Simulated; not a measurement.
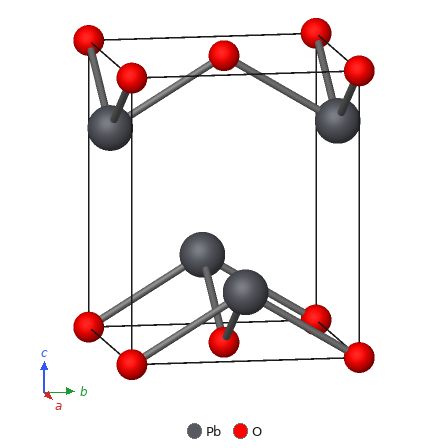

System: PbO, space group P4/nmm (No. 129). The picture shows the cell.

Input of the run:
```
crystal:
  lattice:
    - [3.99, 0.0, 0.0]
    - [0.0, 3.99, 0.0]
    - [0.0, 0.0, 5.01]
  atoms:
    - { symbol: Pb, position: [0.5, 0.0, 0.76] }
    - { symbol: Pb, position: [0.0, 0.5, 0.24] }
    - { symbol: O, position: [0.5, 0.5, 0.0] }
    - { symbol: O, position: [0.0, 0.0, 0.0] }
hamiltonian:
  xc: pbesol
  pseudopotentials: { kind: paw }
kpoints:
  mp_grid: { grid: [5, 5, 5] }
scf:
  occupations: { method: fixed }
phonons:
  method: dfpt
  dielectric: true
  rigid_motions: translations
```

Launched with:
```bash
dft run input.yaml --threads 2 --pin off --max-ram 5632MiB --backend cpu --events-out ev --progress --plain --runs-dir out
```

Method: Born effective charges by linear response at the zone centre, in units of the proton charge, Cartesian axes of the given cell; plane-wave DFT, no spin polarisation. Level: PBEsol.

```tsv
setting	value
k mesh	5×5×5
occupations	fixed
potentials	built-in PAW
wave cutoff	420 eV
density cutoff	1680 eV
program settings	xc grid level 2, xc grid task dfpt_response
```

Describe the result: the mean Born effective charge of each atom. The cases: Pb 1; Pb 2; O 1; O 2.

All are equal in size, 2.88 e, and the charges add up to 0.00 e. Pb 1, Pb 2, O 1 and O 2 are equally anisotropic; for Pb 1: its diagonal components run from 2.33 to 3.15 e. The Born charge xx, in e, is 3.152 for Pb 1, 3.152 for Pb 2, −3.152 for O 1 and −3.152 for O 2. The Born charge zz, in e, is 2.328 for Pb 1, 2.328 for Pb 2, −2.328 for O 1 and −2.328 for O 2.

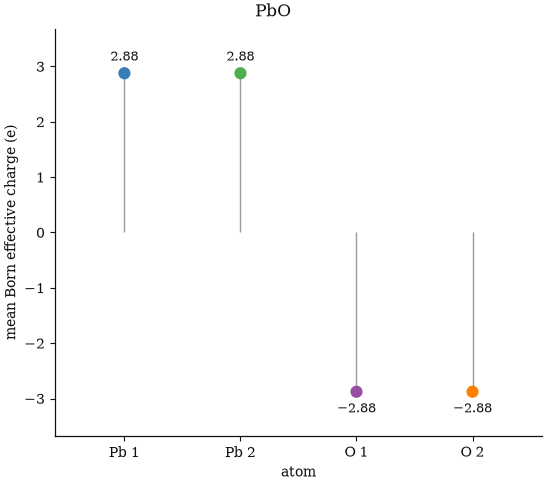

Limits of the calculation: spin-orbit coupling left out, heavy elements.

The PBEsol phonon run behind this needed 2.3 min (wall time) on 2 threads of Intel Xeon at 2.5 GHz (Skylake/Cascade Lake), with a peak memory of 0.7 GiB. The host was shared with other jobs. The program was a development build.
